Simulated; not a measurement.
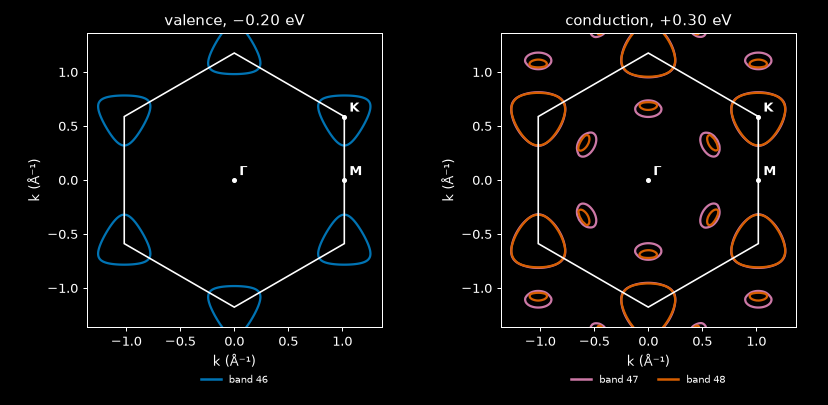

A single layer of Te$_{2}$Mo (space group of the slab cell P-6m2): constant-energy contours at both band edges (energies from each edge).

These are results of DFT PBE, spin-orbit coupling, plane waves, PAW; levels and slopes on a dense k mesh at the converged density, not measurements. Non-magnetic. The levels come from a k mesh of 42×42×1 points. Cell and positions as given, without relaxation. The cell comes from a database of computed structures, not from a measurement.

Masses come from a second pass at points close to the extrema; at the energies drawn a band may no longer be parabolic.

What kind of gap has this crystal, and what size does the calculation give?

Answer. The gap is direct, 0.91 eV at this level of theory, which underestimates gaps and can reorder valleys that lie close.

Give the valleys and their effective masses.

Answer. Valence band (extrema up to 0.20 eV from the edge): two equivalent maxima at K, mass 0.57 mₑ in all directions. Band 46 forms the valence edge.
Conduction band (extrema up to 0.30 eV from the edge): two equivalent minima at K, mass 0.46 mₑ in all directions; six equivalent minima on the K–Γ line, 0.26 eV above the edge, principal masses 0.41 and 1.29 mₑ. Band 47 forms the conduction edge; band 48 begins 0.03 eV higher (at K). Another band lies within 0.06 eV there, so the masses may hold only close to the extrema.

Run time: the run behind this (3 atoms in its input) took 22 min on one thread of Arm Neoverse N1, with a peak memory of 1.7 GiB. The command was `dft run input.yaml --threads 1 --pin off --max-ram 3072MiB --backend cpu --events-out ev --progress --plain --runs-dir out`. The host was shared with other jobs. The program was a development build.
